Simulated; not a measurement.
# Calculations on BaS

### Vibrations

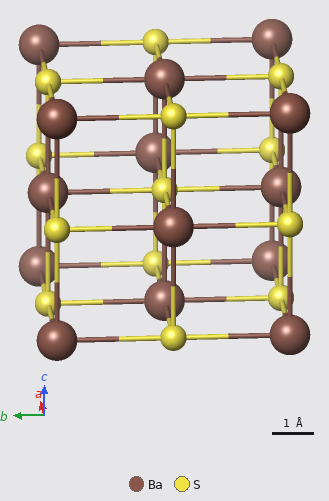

Normal modes of crystalline BaS relaxed at 22 GPa, at the zone centre. Style: ball-and-stick. Shown: the conventional cell (4 times the calculation's cell), from a free direction. Lengths and directions refer to the drawn axes.

All numbers below come from DFT PBEsol, scalar-relativistic, plane waves, PAW.

The input:
```yaml
crystal:
  lattice:
    - [0.0, 2.9002542123, 2.9002542123]
    - [2.9002542123, 0.0, 2.9002542123]
    - [2.9002542123, 2.9002542123, 0.0]
  atoms:
    - { symbol: Ba, position: [0.0, 0.0, 0.0] }
    - { symbol: S, position: [0.5, 0.5, 0.5] }
basis:
  ecutwfc: 420
kpoints:
  mp_grid: { grid: [8, 8, 8] }
hamiltonian:
  xc: pbesol
scf:
  occupations: { method: fixed }
output:
  eigenvalues: true
phonons:
  method: dfpt
  dielectric: true
  rigid_motions: translations
  eigenvectors: true
```

Run as
```bash
dft run input.yaml --threads 1 --pin off --max-ram 1228MiB --backend cpu --events-out ev --progress --plain --runs-dir out
```

Frequencies are those without the non-analytic (LO–TO) term.

List the optical modes.

Answer. The calculation's cell holds 2 atoms, so there are 3 optical modes, in 1 level. The optical modes span T₁u. No level is unstable.

```tsv
level	symmetry	frequency (cm⁻¹)	activity
1	T₁u	221	infrared-active
```

The modes drawn as arrows (one member of each degenerate set):

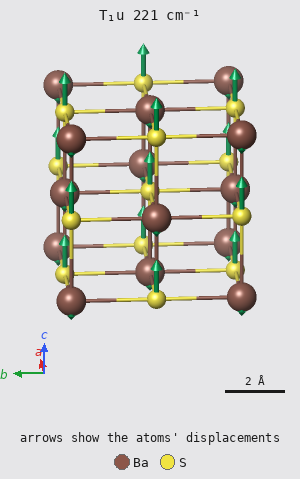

### One mode

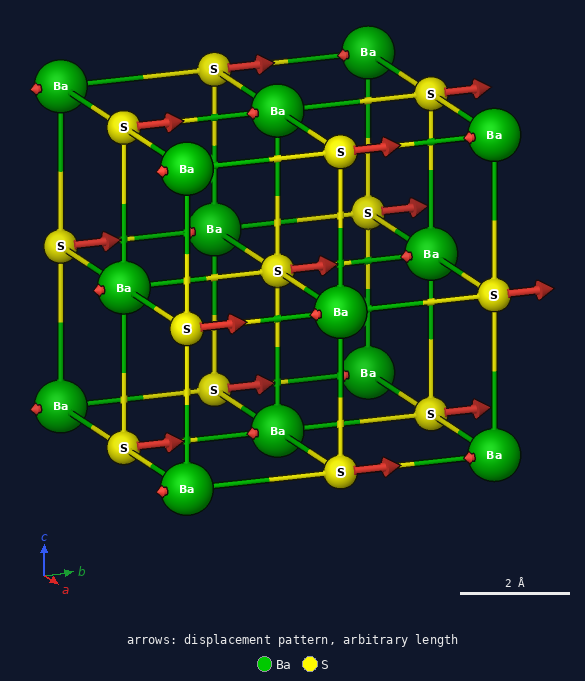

One vibrational mode of a crystal of BaS relaxed at 5 GPa at the zone centre. Displacements are drawn as red arrows; their common scale and sign are arbitrary. A ball-and-stick model of the conventional cell (4 times the calculation's cell), seen slightly off an axis. Lengths and directions refer to the drawn axes.

Level of theory: DFT PBEsol, scalar-relativistic, plane waves, PAW.

Input
```yaml
crystal:
  lattice:
    - [0.0, 3.0742164122, 3.0742164122]
    - [3.0742164122, 0.0, 3.0742164122]
    - [3.0742164122, 3.0742164122, 0.0]
  atoms:
    - { symbol: Ba, position: [0.0, 0.0, 0.0] }
    - { symbol: S, position: [0.5, 0.5, 0.5] }
basis:
  ecutwfc: 420
kpoints:
  mp_grid: { grid: [8, 8, 8] }
hamiltonian:
  xc: pbesol
scf:
  occupations: { method: fixed }
output:
  eigenvalues: true
phonons:
  method: dfpt
  dielectric: true
  rigid_motions: translations
  eigenvectors: true
```

Launched with:
```bash
dft run input.yaml --threads 1 --pin off --max-ram 1228MiB --backend cpu --events-out ev --progress --plain --runs-dir out
```

Frequencies are those without the non-analytic (LO–TO) term.

Q: What mode is this, and where does it lie in the spectrum?

A: This is the T₁u mode (triply degenerate; one member of the set is drawn) at 174 cm⁻¹, the only optical level, infrared-active by symmetry. The S sublattice moves against the Ba sublattice, along b; it stretches short Ba–S bonds (3.07 Å); the kinetic energy is shared as S 81 %, Ba 19 %. Its infrared intensity is 19 (D/Å)²/amu for the set. The value is the transverse one; the longitudinal partner lies at 272 cm⁻¹.

### One mode

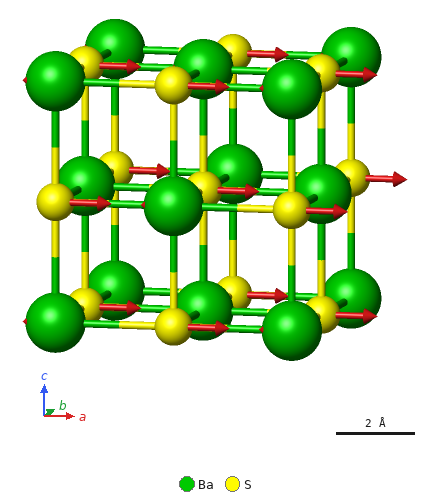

One vibrational mode of solid BaS at 0.98 times its rest volume at the zone centre. The red arrows are the displacements of the atoms (eigenvector over the root of the mass), of arbitrary overall length and sign. The picture is a ball-and-stick view of the conventional cell (4 times the calculation's cell), seen slightly off an axis. Lengths and directions refer to the drawn axes.

Theory: DFT PBEsol, scalar-relativistic, plane waves, PAW. Settings: plane-wave cutoff 420 eV; k-point mesh 8 × 8 × 8; occupations fixed; no spin polarisation.

Frequencies are those without the non-analytic (LO–TO) term.

**Give the symmetry, activity and frequency of this mode.**

This is the T₁u mode (triply degenerate; one member of the set is drawn) at 4.55 THz, the only optical level, infrared-active by symmetry. The S sublattice moves against the Ba sublattice, along a; it stretches short Ba–S bonds (3.14 Å); the kinetic energy is shared as S 81 %, Ba 19 %. Its infrared intensity is 18 (D/Å)²/amu for the set. The value is the transverse one; the longitudinal partner lies at 254 cm⁻¹.

### Softest mode

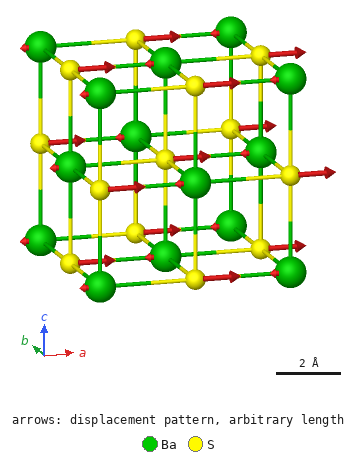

The lowest optical mode of a crystal of BaS, space group Fm-3m (No. 225), at the zone centre. Displacements are drawn as red arrows; their common scale and sign are arbitrary. The picture is a ball-and-stick view of the conventional cell (4 times the calculation's cell), seen slightly off an axis. Lengths and directions refer to the drawn axes.

These are results of an electronic-structure code, DFT PBEsol, scalar-relativistic, plane waves, PAW, not measurements.

Input file:
```yaml
crystal:
  lattice:
    - [0.0, 3.1657615952, 3.1657615952]
    - [3.1657615952, 0.0, 3.1657615952]
    - [3.1657615952, 3.1657615952, 0.0]
  atoms:
    - { symbol: Ba, position: [0.0, 0.0, 0.0] }
    - { symbol: S, position: [0.5, 0.5, 0.5] }
basis:
  ecutwfc: 420
kpoints:
  mp_grid: { grid: [8, 8, 8] }
hamiltonian:
  xc: pbesol
scf:
  occupations: { method: fixed }
output:
  eigenvalues: true
phonons:
  method: dfpt
  dielectric: true
  rigid_motions: translations
  eigenvectors: true
```

Launched with:
```bash
dft run input.yaml --threads 1 --pin off --max-ram 1228MiB --backend cpu --events-out ev --progress --plain --runs-dir out
```

Frequencies are those without the non-analytic (LO–TO) term.

Q: Is this crystal at a minimum with respect to the drawn distortion?

A: Yes: this softest mode has a real frequency, and so have all others here. That speaks for this wave vector alone: the rest of the zone isn't judged here. This is the T₁u mode (triply degenerate; one member of the set is drawn) at 145 cm⁻¹, the only optical level, infrared-active by symmetry. The S sublattice moves against the Ba sublattice, along a; it stretches short Ba–S bonds (3.17 Å); the kinetic energy is shared as S 81 %, Ba 19 %. Its infrared intensity is 18 (D/Å)²/amu for the set. The value is the transverse one; the longitudinal partner lies at 249 cm⁻¹.

### Softest mode

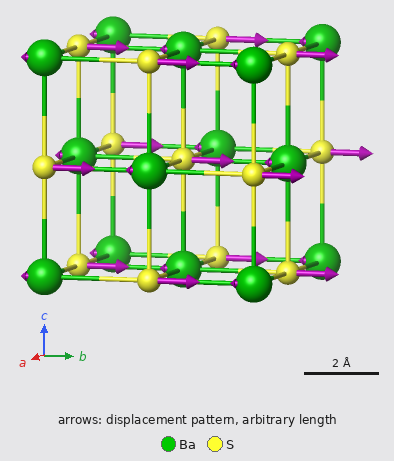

The lowest optical mode of solid BaS relaxed at 11 GPa, space group Fm-3m (No. 225), at the zone centre. The purple arrows are the displacements of the atoms (eigenvector over the root of the mass), of arbitrary overall length and sign. Style: ball-and-stick. Shown: the conventional cell (4 times the calculation's cell), slightly off an axis. Lengths and directions refer to the drawn axes.

Computed with DFT PBEsol, scalar-relativistic, plane waves, PAW. Settings: plane-wave cutoff 420 eV; k-point mesh 8 × 8 × 8; occupations fixed; target pressure 11 GPa; no spin polarisation.

Frequencies are those without the non-analytic (LO–TO) term.

Question: Is this crystal at a minimum with respect to the drawn distortion?

Answer: Yes: this softest mode has a real frequency, and so have all others here. That speaks for this wave vector alone: the rest of the zone isn't judged here. This is the T₁u mode (triply degenerate; one member of the set is drawn) at 196 cm⁻¹, the only optical level, infrared-active by symmetry. The S sublattice moves against the Ba sublattice, along b; it stretches short Ba–S bonds (3.00 Å); the kinetic energy is shared as S 81 %, Ba 19 %. Its infrared intensity is 20 (D/Å)²/amu for the set. The value is the transverse one; the longitudinal partner lies at 292 cm⁻¹.

Timing: 5 timed runs behind this (PBEsol phonon) took 67 to 83 s of wall time each (median 78 s), on one thread of Arm Neoverse N1. The hosts were shared, so the times are rough. The program was a development build.
